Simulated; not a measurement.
**Geometry relaxation of Mg₈O₉ (part 2 of 3)**

Continued. System: Mg₈O₉ (defect cell, 17 atoms in the cell). Method: DFT LDA, scalar-relativistic, plane waves, PAW, PAW set soft_1, spin-polarised; cutoff 420 eV, 2×2×2 k-mesh, Fermi–Dirac smearing of 0.05 eV, collinear spins. The structure derives from an entry of the Crystallography Open Database. It belongs to a series of runs on one base structure; here: start relaxed.

Geometry of the input (Å; fractional positions):
```
0.0000  3.8990  3.8990
3.8990  0.0000  3.8990
3.8990  3.8990  0.0000
Mg 0.0000  0.0000  0.0000
O  0.2500  0.2500  0.2500
Mg 0.0000  0.0000  0.5000
O  0.2500  0.2500  0.7500
Mg 0.0000  0.5000  0.0000
O  0.2500  0.7500  0.2500
Mg 0.0000  0.5000  0.5000
O  0.2500  0.7500  0.7500
Mg 0.5000  0.0000  0.0000
O  0.7500  0.2500  0.2500
Mg 0.5000  0.0000  0.5000
O  0.7500  0.2500  0.7500
Mg 0.5000  0.5000  0.0000
O  0.7500  0.7500  0.2500
Mg 0.5000  0.5000  0.5000
O  0.7500  0.7500  0.7500
O  0.8718  0.3811  0.8832
```

Output, continued
```
relax step   9: F+E_penalty+E_count = -20220.62528617 eV  Δ(F+E_penalty+E_count) = -5.222e-1 eV  max|allowed force component| = 1.602e0 eV/Å  Δτ_max = 0.1463 Å  (8 SCF iters, dr2 threshold 1.00e-4 eV, accepted)
preconditioner: auto → Resta (q_TF=auto, 2.785 Å⁻¹)  ε∞=3.4  [insulator: Δε(μ)=3.765 eV  Ē_g=18.366 eV  σ=0.050 eV  W_gap=1.00  n_scr=50 (ndim 8)  ℏωp=28.5 eV  f_vac=0.000  D(μ)=0.00/eV (n_scr^D=0)  ε∞_Penn≈3.4]
spin=Collinear: Resta preconditioning applied to the charge; magnetization (m = ρ↑ − ρ↓) channel mixes plain (no charge-response kernel on spin).
the starting moments were not kept: the SCF closed with an absolute magnetisation of 9.5e-5 μB, where they sum to 1 μB in size (1 site). That is at most 0.1 of that sum. Measured as dr2_m measures the in/out step, that magnetisation stands 4.1e-9 eV from none, at or under the dr2_threshold of 1.0e-4 eV: it is no larger than a step whose dr2_m would equal this threshold.
relax step  10: F+E_penalty+E_count = -20221.14568226 eV  Δ(F+E_penalty+E_count) = -5.204e-1 eV  max|allowed force component| = 1.198e0 eV/Å  Δτ_max = 0.1907 Å  (7 SCF iters, dr2 threshold 1.00e-4 eV, accepted)
preconditioner: auto → Resta (q_TF=auto, 2.785 Å⁻¹)  ε∞=3.4  [insulator: Δε(μ)=4.999 eV  Ē_g=18.483 eV  σ=0.050 eV  W_gap=1.00  n_scr=50 (ndim 8)  ℏωp=28.5 eV  f_vac=0.000  D(μ)=0.00/eV (n_scr^D=0)  ε∞_Penn≈3.4]
spin=Collinear: Resta preconditioning applied to the charge; magnetization (m = ρ↑ − ρ↓) channel mixes plain (no charge-response kernel on spin).
the starting moments were not kept: the SCF closed with an absolute magnetisation of 2.4e-5 μB, where they sum to 1 μB in size (1 site). That is at most 0.1 of that sum. Measured as dr2_m measures the in/out step, that magnetisation stands 3.0e-10 eV from none, at or under the dr2_threshold of 1.0e-4 eV: it is no larger than a step whose dr2_m would equal this threshold.
relax step  11: F+E_penalty+E_count = -20221.82685258 eV  Δ(F+E_penalty+E_count) = -6.812e-1 eV  max|allowed force component| = 1.536e0 eV/Å  Δτ_max = 0.2000 Å  (7 SCF iters, dr2 threshold 1.00e-4 eV, accepted)
preconditioner: auto → Resta (q_TF=auto, 2.785 Å⁻¹)  ε∞=3.4  [insulator: Δε(μ)=5.880 eV  Ē_g=18.608 eV  σ=0.050 eV  W_gap=1.00  n_scr=50 (ndim 8)  ℏωp=28.5 eV  f_vac=0.000  D(μ)=0.00/eV (n_scr^D=0)  ε∞_Penn≈3.4]
spin=Collinear: Resta preconditioning applied to the charge; magnetization (m = ρ↑ − ρ↓) channel mixes plain (no charge-response kernel on spin).
the starting moments were not kept: the SCF closed with an absolute magnetisation of 6.8e-5 μB, where they sum to 1 μB in size (1 site). That is at most 0.1 of that sum. Measured as dr2_m measures the in/out step, that magnetisation stands 1.3e-9 eV from none, at or under the dr2_threshold of 1.0e-4 eV: it is no larger than a step whose dr2_m would equal this threshold.
  greatest PAW one-centre occupation: 1.002 electrons in one spin orbital (limit 2), on the Mg atom at site 12 (counted from 0), in its partial waves of l = 1
relax step  12: F+E_penalty+E_count = -20222.40374199 eV  Δ(F+E_penalty+E_count) = -5.769e-1 eV  max|allowed force component| = 9.844e-1 eV/Å  Δτ_max = 0.2000 Å  (6 SCF iters, dr2 threshold 1.00e-4 eV, accepted)
preconditioner: auto → Resta (q_TF=auto, 2.785 Å⁻¹)  ε∞=3.3  [insulator: Δε(μ)=5.965 eV  Ē_g=18.682 eV  σ=0.050 eV  W_gap=1.00  n_scr=50 (ndim 8)  ℏωp=28.5 eV  f_vac=0.000  D(μ)=0.00/eV (n_scr^D=0)  ε∞_Penn≈3.3]
spin=Collinear: Resta preconditioning applied to the charge; magnetization (m = ρ↑ − ρ↓) channel mixes plain (no charge-response kernel on spin).
the starting moments were not kept: the SCF closed with an absolute magnetisation of 6.3e-5 μB, where they sum to 1 μB in size (1 site). That is at most 0.1 of that sum. Measured as dr2_m measures the in/out step, that magnetisation stands 1.4e-9 eV from none, at or under the dr2_threshold of 1.0e-4 eV: it is no larger than a step whose dr2_m would equal this threshold.
  greatest PAW one-centre occupation: 1.002 electrons in one spin orbital (limit 2), on the Mg atom at site 2 (counted from 0), in its partial waves of l = 1
relax step  13: F+E_penalty+E_count = -20222.77635093 eV  Δ(F+E_penalty+E_count) = -3.726e-1 eV  max|allowed force component| = 1.855e-1 eV/Å  Δτ_max = 0.2000 Å  (6 SCF iters, dr2 threshold 1.00e-4 eV, accepted)
preconditioner: auto → Resta (q_TF=auto, 2.785 Å⁻¹)  ε∞=3.3  [insulator: Δε(μ)=5.766 eV  Ē_g=18.662 eV  σ=0.050 eV  W_gap=1.00  n_scr=50 (ndim 8)  ℏωp=28.5 eV  f_vac=0.000  D(μ)=0.00/eV (n_scr^D=0)  ε∞_Penn≈3.3]
spin=Collinear: Resta preconditioning applied to the charge; magnetization (m = ρ↑ − ρ↓) channel mixes plain (no charge-response kernel on spin).
the starting moments were not kept: the SCF closed with an absolute magnetisation of 9.2e-7 μB, where they sum to 1 μB in size (1 site). That is at most 0.1 of that sum. Measured as dr2_m measures the in/out step, that magnetisation stands 4.5e-13 eV from none, at or under the dr2_threshold of 1.0e-7 eV: it is no larger than a step whose dr2_m would equal this threshold.
relax step  14: F+E_penalty+E_count = -20222.77930989 eV  Δ(F+E_penalty+E_count) = -2.959e-3 eV  max|allowed force component| = 1.703e-2 eV/Å  Δτ_max = 0.0158 Å  (7 SCF iters, accepted)
```

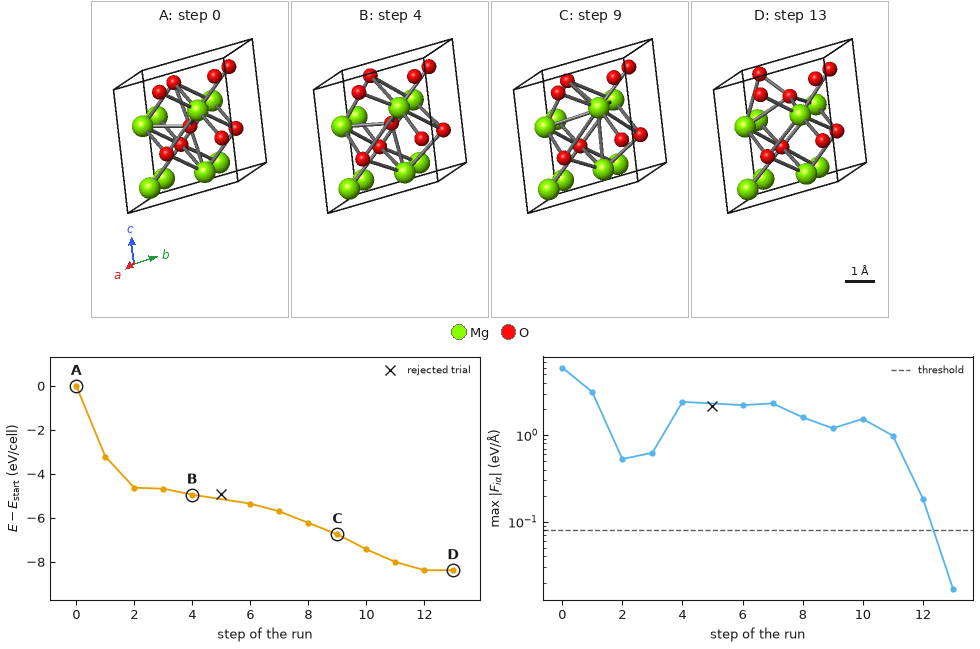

Fig. 1: Frames of the relaxation (ball-and-stick view of the cell of the calculation (origin shifted), seen slightly off an axis) above the curves, on which the letters mark them (the first geometry is step 0 here and step 1 in the log).

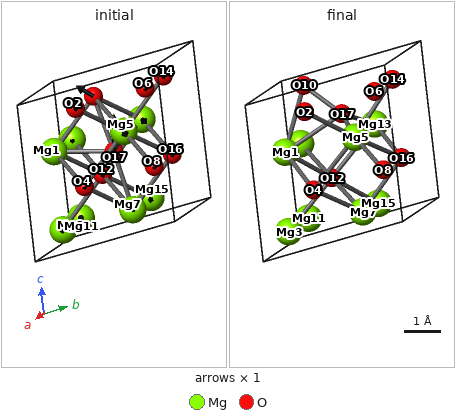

Fig. 2: Before (left) and after (right) the relaxation, at one scale (ball-and-stick view of the cell of the calculation (origin shifted), seen slightly off an axis). The black arrows give the displacements, at true length. O17 moves most: 1.07 Å. By element the largest moves are O 1.07 Å, Mg 0.23 Å. The cell stays as it was. Distances before and after: Mg15–O17 3.180 → 1.973 Å, Mg7–O17 1.726 → 2.831 Å, O10–Mg13 1.949 → 2.626 Å, Mg5–O10 1.950 → 2.625 Å. New near contacts form: Mg15–O17 (3.18 → 1.97 Å). Near contacts open: Mg5–O10 (1.95 → 2.62 Å), Mg7–O17 (1.73 → 2.83 Å), O10–Mg13 (1.95 → 2.63 Å). Among the angles that change: Mg15–O10–O17 123.8° → 70.2°, O10–O17–Mg13 71.7° → 118.1°, Mg5–O17–O10 72.7° → 118.0°. The energy falls by 8.375 eV per cell of the calculation in 13 geometry steps. Largest force component: 6 eV/Å at the start, 0.017 eV/Å at the end. The line search rejected the trial step at point 5 (counted from 0) and went back. (Atoms are counted from 1 in the order of the input.)

```
NSCF: frozen V_eff on 8 k-points
the band table was solved once a step of the walk had ended and its energy, with any forces and stress, was formed, with the checks that follow a solve (6420 applications of the Hamiltonian). They found nothing against the state; the energy, forces and stress were not computed again (output.eigenvalues in the input reference)
Magnetization: 0.0000 μB (67.0000 up, 67.0000 down)
Absolute magnetization: 0.0000 μB (∫|ρ↑−ρ↓|, with the PAW one-centre terms)
Spin contamination: 0.0000 ħ² per cell (⟨S²⟩ above its minimum at these occupations)
Per-site moments (μB) at R_I (Å): [(-4.289435058056719e-9, 0.8051032696744941), (-2.4887737365638444e-8, 0.7956207042745733), (9.707739021130225e-10, 0.7081342041901326), (-7.466098385692637e-10, 0.8042593943169641), (-1.6169175673597956e-9, 0.7082470938550721), (1.521153540295964e-8, 0.8043021505221227), (-4.755213623925886e-10, 0.788504814392685), (-1.731906374548096e-9, 0.7359028939563632), (-5.045946244174543e-10, 0.7884968235460363), (-7.983545791378778e-8, 0.5512273269343615), (1.4246501630524329e-9, 0.7082256156209679), (7.877509239086565e-9, 0.8042011435218549), (-1.7689253631137248e-9, 0.7081523899436103), (5.543073067787516e-9, 0.8042352056865131), (-4.27595263722001e-9, 0.8049548007071752), (1.0835309812326348e-8, 0.7884968235460363), (1.6859117027914364e-7, 0.5512273269343615)]
Free energy (F): -20222.779310 eV
Harris-Foulkes:  -20222.779310 eV  (|F-HF|=4.34e-9)
Internal energy: -20222.779310 eV  (E = F + TS)
E sigma→0 (E₀):  -20222.779310 eV
Fermi energy:    15.964970 eV
--- Per-component energies (eV) ---
[...]
  E_band       = -1853.339752
  E_kinetic    = 2196.239454
  E_local      = -12449.173557  (includes V_loc(G=0)·N_el)
  E_nonlocal   = 2060.358145
  E_hartree    = 4105.366598
  E_xc         = -890.014644
  E_vxc        = -1148.581285  (∫ρ·V_xc dr)
  E_paw        = -3596.162120  (= ΣΔE_a)
  E_vpaw       = -722.919782  (= ΣTr[D̂ρ^β])
  E_aug_tail   = 0.005342  (compensation charges beyond the density's cutoff)
  E_ewald      = -11651.474656
  E_core_change = 2.076128  (= ΣΔE_core)
  E_smearing   = -0.000000  (= −TS)
  E_closure    = -0.000000  (closes the sum)
  Σ components = -20222.779310   (vs F -20222.779310, Δ=0.00e0)
--- Forces (eV/Å), atoms counted from 1 ---
  atom   1  Mg     0.01702592     0.00045255    -0.00277807
  atom   2  O     -0.00030395     0.00239357    -0.00224543
  atom   3  Mg     0.00141167    -0.00910075    -0.00076200
  atom   4  O     -0.00049832     0.00105630    -0.00504770
  atom   5  Mg     0.00081670     0.00517629    -0.00186801
  atom   6  O      0.00210424    -0.00526597     0.00396220
  atom   7  Mg    -0.00663627    -0.00194266     0.00279451
  atom   8  O      0.00239257     0.01232941    -0.00386503
  atom   9  Mg     0.00266847    -0.00132449    -0.00189895
  atom  10  O     -0.00111316     0.00284463    -0.00804208
  atom  11  Mg     0.00348723     0.00085472     0.01233497
  atom  12  O     -0.00604118     0.00312993    -0.00436308
  atom  13  Mg    -0.00005211     0.01014722    -0.00374788
  atom  14  O     -0.00584984    -0.00755988     0.00419287
  atom  15  Mg    -0.01051024    -0.00345910     0.00051972
  atom  16  O      0.00079229    -0.01439045     0.00480437
  atom  17  O      0.00030527     0.00469764     0.00597225
  max |Σ_I F_I| component: 3.90e-5 eV/Å
--- Band table (eV; the first three rows and the last of 16) ---
  k-point 0 ↑: bands = ["-59.5206", "-59.5179", "-59.0077", "-58.9864", "-58.9850", "-58.9812", "-58.9771", "-58.9668", "-27.1059", "-27.0668", "-26.9863", "-26.9712", "-26.9627", "-26.9492", "-26.6420", "-26.6013", "-26.5921", "-26.5476", "-26.5024", "-26.4922", "-26.4886", "-26.4624", "-26.4590", "-26.4224", "-26.4024", "-26.3934", "-26.3869", "-26.3852", "-26.3738", "-26.3696", "-26.3690", "-26.3630", "-11.3883", "-6.5956", "-5.2555", "-4.6505", "-4.4301", "-4.4161", "-4.1660", "-4.0283", "-2.7670", "4.3155", "4.3893", "5.6383", "5.7857", "5.8490", "5.9448", "6.1969", "8.5857", "8.6060", "9.1808", "9.4850", "9.7316", "9.9128", "9.9344", "10.0881", "10.1523", "10.7701", "10.8032", "10.8190", "10.8396", "10.8673", "11.0234", "11.1449", "11.5303", "11.5448", "11.6360", "18.8471", "20.1132", "20.2979", "20.4628", "20.5198", "20.6356", "20.8786", "23.2143", "23.6730", "24.5415", "25.5269", "26.0775", "26.3233", "26.4394", "26.5293", "26.6027", "26.8585", "28.0185"]
  k-point 1 ↑: bands = ["-59.5205", "-59.5178", "-59.0011", "-58.9934", "-58.9822", "-58.9799", "-58.9789", "-58.9690", "-27.0829", "-27.0700", "-26.9759", "-26.9728", "-26.9459", "-26.9420", "-26.6409", "-26.6096", "-26.5448", "-26.5165", "-26.5022", "-26.4725", "-26.4679", "-26.4645", "-26.4639", "-26.4455", "-26.4412", "-26.4286", "-26.4029", "-26.3974", "-26.3831", "-26.3808", "-26.3781", "-26.3729", "-11.3360", "-6.3555", "-5.4608", "-5.1137", "-4.5646", "-4.3215", "-4.3177", "-4.3166", "-1.6592", "3.9387", "4.9714", "5.1312", "6.3710", "6.5050", "6.7649", "7.3335", "7.8281", "8.4560", "8.7692", "8.9280", "8.9853", "9.0632", "9.2684", "9.4062", "9.7972", "9.9186", "10.4233", "10.4242", "10.8702", "10.9553", "11.0263", "11.1132", "11.8481", "12.1757", "12.2628", "19.2552", "20.7516", "20.8352", "21.9050", "22.0758", "22.2918", "22.7041", "23.7818", "24.4650", "24.7934", "24.8550", "24.9753", "25.1377", "25.1518", "25.5197", "26.5018", "26.5891", "27.4999"]
  k-point 2 ↑: bands = ["-59.5205", "-59.5178", "-59.0011", "-58.9934", "-58.9823", "-58.9798", "-58.9789", "-58.9690", "-27.0829", "-27.0700", "-26.9759", "-26.9728", "-26.9459", "-26.9420", "-26.6409", "-26.6096", "-26.5448", "-26.5165", "-26.5021", "-26.4725", "-26.4679", "-26.4647", "-26.4637", "-26.4455", "-26.4412", "-26.4287", "-26.4029", "-26.3974", "-26.3831", "-26.3809", "-26.3780", "-26.3729", "-11.3360", "-6.3554", "-5.4608", "-5.1136", "-4.5646", "-4.3217", "-4.3176", "-4.3167", "-1.6594", "3.9390", "4.9712", "5.1312", "6.3711", "6.5051", "6.7648", "7.3332", "7.8281", "8.4560", "8.7693", "8.9280", "8.9854", "9.0636", "9.2685", "9.4062", "9.7973", "9.9186", "10.4234", "10.4243", "10.8704", "10.9552", "11.0259", "11.1136", "11.8473", "12.1762", "12.2617", "19.2555", "20.7518", "20.8350", "21.9051", "22.0758", "22.2922", "22.7044", "23.7808", "24.4663", "24.7934", "24.8547", "24.9753", "25.1371", "25.1516", "25.5201", "26.5010", "26.5900", "27.5015"]
  k-point 7 ↓: bands = ["-59.5205", "-59.5178", "-59.0010", "-58.9910", "-58.9843", "-58.9823", "-58.9772", "-58.9689", "-27.0825", "-27.0698", "-26.9698", "-26.9665", "-26.9520", "-26.9485", "-26.6168", "-26.5648", "-26.5596", "-26.5494", "-26.5092", "-26.4721", "-26.4683", "-26.4646", "-26.4633", "-26.4529", "-26.4471", "-26.4294", "-26.4060", "-26.3992", "-26.3849", "-26.3813", "-26.3766", "-26.3688", "-11.3467", "-6.3155", "-5.1859", "-5.1523", "-4.5579", "-4.4609", "-4.3259", "-4.1164", "-2.4853", "4.8054", "5.4722", "5.7030", "6.2678", "6.3888", "6.8624", "7.0382", "7.8651", "8.4687", "8.7704", "8.8043", "9.1920", "9.3522", "9.4304", "9.4520", "9.5658", "9.6978", "9.8428", "10.1586", "10.5250", "10.9059", "10.9689", "11.1584", "11.2056", "11.2750", "12.7952", "20.6245", "20.6408", "21.2552", "21.9792", "22.0929", "22.1246", "22.2411", "24.7814", "24.8556", "24.8565", "24.8932", "24.9607", "25.0571", "25.9679", "26.1154", "26.3718", "26.7388", "26.9648"]
--- Relaxed structure (14 steps of the walk, 13 accepted, 0 SCFs on fresh bases) ---
  F+E_penalty+E_count = -20222.77930989 eV   max|allowed force component| = 1.703e-2 eV/Å
  atoms:
    - { symbol: Mg, position: [-0.004730149758975207, 0.01963025590495244, -0.009678876268622086] }
    - { symbol: O, position: [0.25715832808016215, 0.25777536664202816, 0.2283801310720991] }
    - { symbol: Mg, position: [0.0319368601070901, -0.009869628052367931, 0.4959815733234876] }
    - { symbol: O, position: [0.2572179596561698, 0.2576956770584651, 0.7284260772098243] }
    - { symbol: Mg, position: [0.031825628898390856, 0.5253419580466674, -0.03918543856705686] }
    - { symbol: O, position: [0.25719511454176336, 0.7576540774524853, 0.2284568227562932] }
    - { symbol: Mg, position: [0.002303818115388656, 0.5125590218799523, 0.48338024428159204] }
    - { symbol: O, position: [0.2570798961473314, 0.7577803710773962, 0.7283367932776731] }
    - { symbol: Mg, position: [0.512069830573151, 0.0028582680089834778, -0.026402402671960618] }
    - { symbol: O, position: [0.7571774868015435, 0.13653635201952047, 0.3495755399342512] }
    - { symbol: Mg, position: [0.4824266432943496, -0.009959660573784529, 0.4960453221282783] }
    - { symbol: O, position: [0.7571390712528794, 0.2577983751377826, 0.7284082888522361] }
    - { symbol: Mg, position: [0.4823247371461511, 0.5254763918090694, -0.039293404721756575] }
    - { symbol: O, position: [0.7571666517376454, 0.7576302485630932, 0.22857092708023985] }
    - { symbol: Mg, position: [0.5191583970168453, 0.49568540276215123, 0.46647808055031004] }
    - { symbol: O, position: [0.7572198214281036, 0.7576695038859247, 0.7285305477329016] }
    - { symbol: O, position: [0.7570820049620093, 0.3788500183776802, 1.1071942740302085] }
```

Trajectory as extended XYZ (Å, eV, eV/Å), 14 frames, from step=1 to step=14
```
17
Lattice="0.0000 3.8990 3.8990 3.8990 0.0000 3.8990 3.8990 3.8990 0.0000" Properties=species:S:1:pos:R:3:forces:R:3 step=1 energy=-20214.40414
Mg    0.0000    0.0000    0.0000   -2.3909   1.8843  -2.1253
O     1.9495    1.9495    1.9495   -0.0006   0.0067   0.0028
Mg    1.9495    1.9495    0.0000    0.2223   0.0437   0.0112
O     3.8990    3.8990    1.9495   -5.9948   5.1450   5.1797
Mg    1.9495    0.0000    1.9495    3.2324   3.5418   3.6145
O     3.8990    1.9495    3.8990   -0.0064  -0.0026  -0.0022
Mg    3.8990    1.9495    1.9495   -2.2177  -2.0126   1.7794
O     5.8485    3.8990    3.8990   -0.0008   0.0017   0.0078
Mg    0.0000    1.9495    1.9495   -0.0221  -0.1337   0.2480
O     1.9495    3.8990    3.8990    5.3319   5.4813  -5.9169
Mg    1.9495    3.8990    1.9495    0.0935  -0.0231  -0.0561
O     3.8990    5.8485    3.8990   -5.8998  -5.5447  -5.4938
Mg    1.9495    1.9495    3.8990    2.4131  -3.0295  -2.9661
O     3.8990    3.8990    5.8485    0.0049   0.0023   0.0027
Mg    3.8990    3.8990    3.8990    0.0166   0.2429  -0.1279
O     5.8485    5.8485    5.8485    5.3324  -5.9576   5.5078
O     4.9296    6.8426    4.8849   -0.1136   0.3541   0.3345
```

Timing: the LDA relaxation behind this (17 atoms in its input) took 2.8 min on one thread of Arm Neoverse V1, with a peak memory of 0.44 GiB. Command: `dft run input.yaml --threads 1 --pin off --max-ram 3072MiB --backend cpu --events-out ev --progress --plain --runs-dir out`. The host was shared with other jobs. The program was a development build.
